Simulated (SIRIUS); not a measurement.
## BaTe: 7 runs along one coordinate

System: BaTe (Fm-3m, 2 atoms in the cell).
Method: Kohn-Sham DFT of a periodic cell, PBEsol, dojo-sr-pbesol-0.4.1-standard, no spin polarisation (SIRIUS 7.10.0).

The 7 runs differ only in the geometry, by an even scaling of the cell at fixed fractional positions. The structure derives from an entry of the Crystallography Open Database.

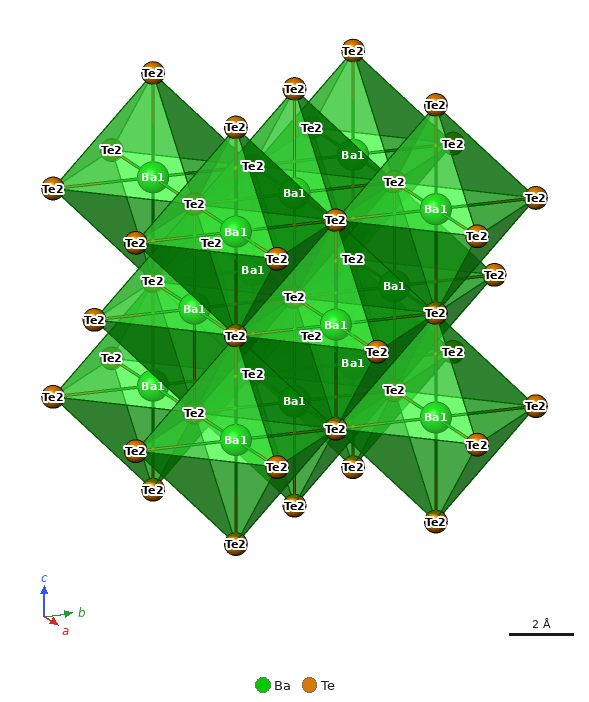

Figure 1. The structure of run 4 (polyhedral view of the cell 4 times as large as that of the calculation, set on its symmetry axes, seen slightly off an axis; polyhedra are completed across the faces of the cell; atoms are numbered from 1 in the order of the input). An atom can appear more than once, as a periodic image.

### Input of run 4
```
{
  "control": {
    "processing_unit": "cpu",
    "verbosity": 2,
    "num_bands_to_print": 21,
    "print_forces": true,
    "print_stress": true
  },
  "parameters": {
    "electronic_structure_method": "pseudopotential",
    "xc_functionals": ["XC_GGA_X_PBE_SOL", "XC_GGA_C_PBE_SOL"],
    "gk_cutoff": 9.0,
    "pw_cutoff": 18.0,
    "ngridk": [7, 7, 7],
    "shiftk": [0, 0, 0],
    "smearing": "fermi_dirac",
    "smearing_width": 0.0018374661,
    "num_bands": 21,
    "num_mag_dims": 0,
    "num_dft_iter": 100,
    "energy_tol": 1e-08,
    "density_tol": 1e-06
  },
  "iterative_solver": {
    "type": "davidson",
    "min_tolerance": 1e-09,
    "tolerance_scale": [0.1, 0.25]
  },
  "mixer": {
    "type": "anderson",
    "beta": 0.7,
    "max_history": 8
  },
  "settings": {
    "tol_ne": 1e-10,
    "pseudo_grid_cutoff": 6.5
  },
  "unit_cell": {
    "lattice_vectors": [
      [0.0, 6.443966084974, 6.443966084974],
      [6.443966084974, 0.0, 6.443966084974],
      [6.443966084974, 6.443966084974, 0.0]
    ],
    "atom_coordinate_units": "lattice",
    "atom_types": ["Ba", "Te"],
    "atom_files": {
      "Te": "Te.json",
      "Ba": "Ba.json"
    },
    "atoms": {
      "Ba": [
        [0.0, 0.0, 0.0]
      ],
      "Te": [
        [0.5, 0.5, 0.5]
      ]
    }
  }
}
```

Command:
```bash
upf_to_json Te.upf
upf_to_json Ba.upf
OMP_NUM_THREADS=1 sirius.scf --input=sirius.json --output=out.json --task=0
```

Lattice vectors (Å) and fractional positions of run 4:
```
   0.000000    3.410000    3.410000
   3.410000    0.000000    3.410000
   3.410000    3.410000    0.000000
Ba  0.000000  0.000000  0.000000
Te  0.500000  0.500000  0.500000
```

Run 3 differs from it as follows:
```diff
-      [0.0, 6.443966084974, 6.443966084974],
-      [6.443966084974, 0.0, 6.443966084974],
-      [6.443966084974, 6.443966084974, 0.0]
+      [0.0, 6.400716687365, 6.400716687365],
+      [6.400716687365, 0.0, 6.400716687365],
+      [6.400716687365, 6.400716687365, 0.0]
```

### Results, with one run withheld

```tsv
run	volume per atom (Å³)	free energy per atom, from the lowest run given (meV)	pressure (GPa)	gap on the mesh (eV)
1	37.273	66.88	5.00	1.17
2	38.066	44.76	3.94	1.23
3	38.859	?	?	?
4	39.652	15.02	2.11	1.34
5	40.445	6.47	1.34	1.38
6	41.238	1.58	0.63	1.43
7	42.031	0.00	0.00	1.47
```

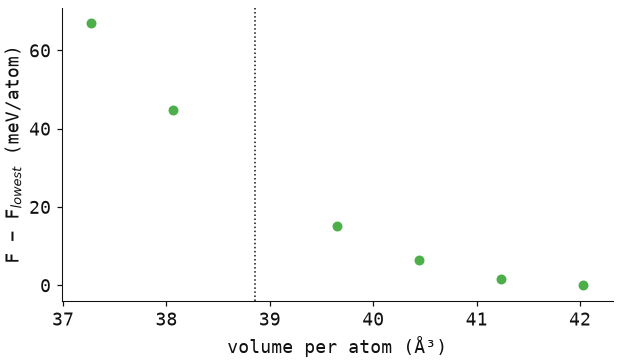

Figure 2. Free energy per atom of the runs given; the dotted line marks run 3.

What should run 3 give?

A cubic polynomial in V^(−2/3) (the Birch–Murnaghan form), fitted to the 6 runs given, misses them by under 0.01 meV per atom. With x = V^(−2/3) − 0.08589 Å⁻², it reads F = 14.045 + 8865.2 x + 1.4091e+06 x² + 3.2226e+06 x³ (meV per atom). At run 3 it gives 27.64 meV per atom, and the run itself gives 27.64. The slope of the fit gives a pressure −dF/dV of 2.99 GPa there, and the run prints 2.98 GPa. The fit has no minimum inside this range. The gap on the mesh goes, without turning, from 1.17 eV in run 1 to 1.47 eV in run 7; run 3 has 1.28 eV. These are gaps of this functional on this mesh, which can miss the band edges; they aren't the measured gap.

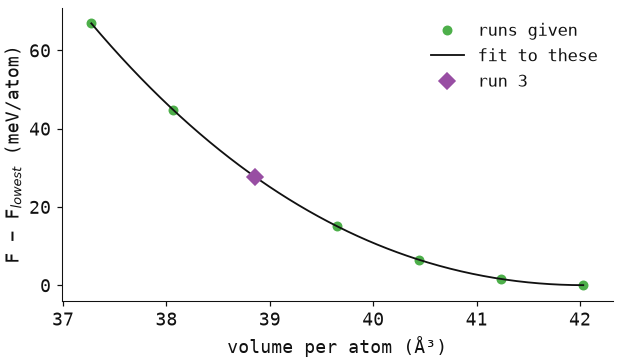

Figure 3. The fit and the withheld run.

### Some lines of the output (run 3)
```
[...]
[find] Total energy                   :    -132.90119594 (Ha),    -265.80239188 (Ry)
[find] Free energy (E-TS)             :    -132.90119595 (Ha),    -265.80239189 (Ry)
[find] band gap (eV)                  :       1.28262440
[find] Efermi                         :       0.30022389
[find] Total energy                   :    -132.90119596 (Ha),    -265.80239192 (Ry)
[find] Free energy (E-TS)             :    -132.90119597 (Ha),    -265.80239193 (Ry)
[find] band gap (eV)                  :       1.28241627
[find] Efermi                         :       0.30022809
[find] Total energy                   :    -132.90119597 (Ha),    -265.80239193 (Ry)
[find] Free energy (E-TS)             :    -132.90119597 (Ha),    -265.80239194 (Ry)
[find] band gap (eV)                  :       1.28244173
[find] Efermi                         :       0.30022774
[find] band gap (eV)                  :       1.28241944
[find] Efermi                         :       0.30022815
```

Run times: 7 timed runs behind this (PBEsol single point; inputs of 2 atoms) needed 52 to 61 s of wall time each (median 60 s), on one thread of Arm Neoverse V2. The hosts were shared, so the times are rough.
